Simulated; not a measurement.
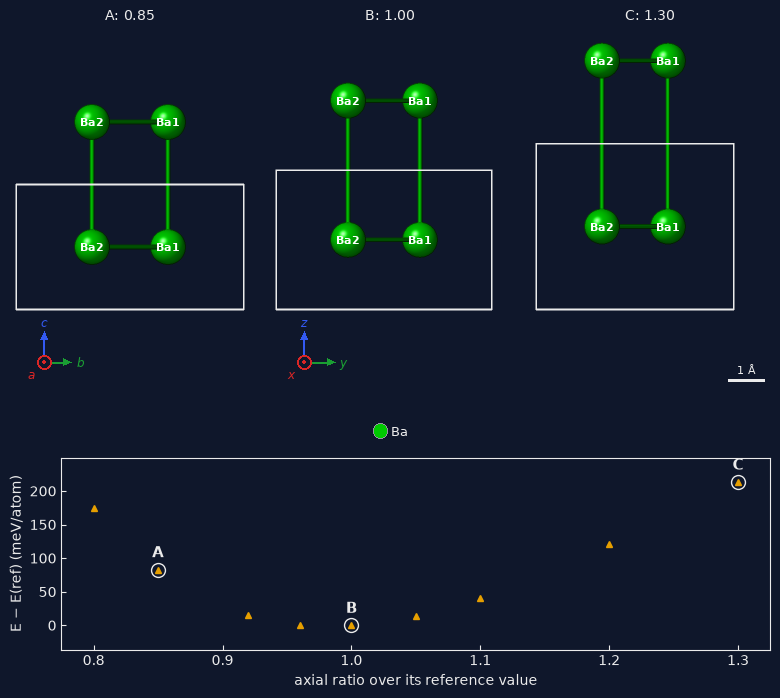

Solid Ba (P6/mmm): the ratio of the cell's length along z to its lengths across, counted as 1 for the reference, is changed at fixed volume (a c/a path), with the atoms kept at their fractional coordinates. x, y and z are the Cartesian axes of the input. The lettered frames are marked on the plot. The picture is a ball-and-stick view of the cell of the calculation, repeated 1 × 1 × 2 with one cell outlined, seen along the a axis.

The calculation used DFT PBEsol, scalar-relativistic, plane waves, PAW. (plane-wave cutoff 420 eV; k-point mesh 9 × 9 × 14; occupations gaussian; smearing width 0.15 eV; no spin polarisation). Energies (free energies at the smearing named) are counted from the cell as listed in its source, which wasn't relaxed.

Read off the main features of the energy profile.

Answer. Of the computed points the lowest is at the relative ratio 1.00, 0.0 meV/atom. The end points stand at 175.1 meV/atom (0.80) and 213.3 meV/atom (1.30). The distortion keeps the space group P6/mmm. At the relative ratio 1.30 the cell of the drawing goes a 6.996 → 6.410 Å, b 6.996 → 6.410 Å, c 3.909 → 4.657 Å.

Run times: 9 of the runs behind this (PBEsol single point; inputs of 2 atoms) took 5.9 to 6.7 s of wall time each (median 6.2 s), on one thread (processor not recorded). The program was a development build.
